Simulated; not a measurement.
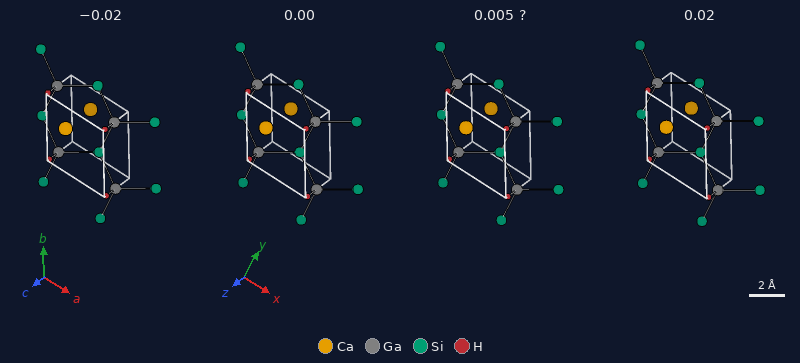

A scan of crystalline CaGaSiH (P3m1): the cell is strained equally along x and y, with the atoms kept at their fractional coordinates. x, y and z are the Cartesian axes of the input. The picture is a ball-and-stick view of the cell of the calculation, seen along the c axis, with a slight tilt.

Level of theory: DFT PBEsol, scalar-relativistic, plane waves, PAW. (plane-wave cutoff 420 eV; k-point mesh 12 × 12 × 8; occupations gaussian; smearing width 0.03 eV; no spin polarisation). Energies (free energies at the smearing named) are counted from the cell as listed in its source, which wasn't relaxed.

```tsv
strain	E − E(ref) (meV/atom)
−0.0200	−1.6
−0.0150	−2.9
−0.0100	−3.0
−0.0050	−2.0
0.0000	0.0
0.0050	?
0.0100	7.0
0.0150	11.8
0.0175	14.6
0.0200	17.6
```

Question: Estimate the missing energy from the other rows, and compare with the calculation.

Answer: A straight line between the two neighbours gives 3.5 meV/atom. A cubic through the four nearest rows (−0.0050, 0.0000, 0.0100, 0.0150) gives, with Lagrange weights, (−0.1667)(−2.0) + (0.6667)(0.0) + (0.6667)(7.0) + (−0.1667)(11.8) = 3.0 meV/atom. The calculation gives 3.0 meV/atom, so the cubic is right to the digits shown and the straight line 0.5 meV/atom too high, as the curve bends upwards here.

The whole profile:

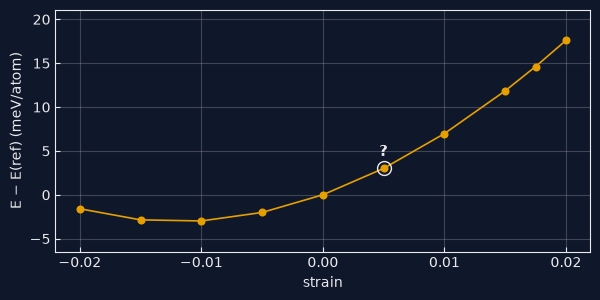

Run times: 10 of the runs behind this (PBEsol single point; inputs of 4 atoms) needed 15 to 23 s of wall time each (median 16 s), on one thread of Arm Neoverse V1 or Arm Neoverse V2. Launch command: `dft run input.yaml --threads 1 --pin off --max-ram 2560MiB --backend cpu --events-out ev --progress --plain --runs-dir out`. The hosts were shared, and the program was a development build.
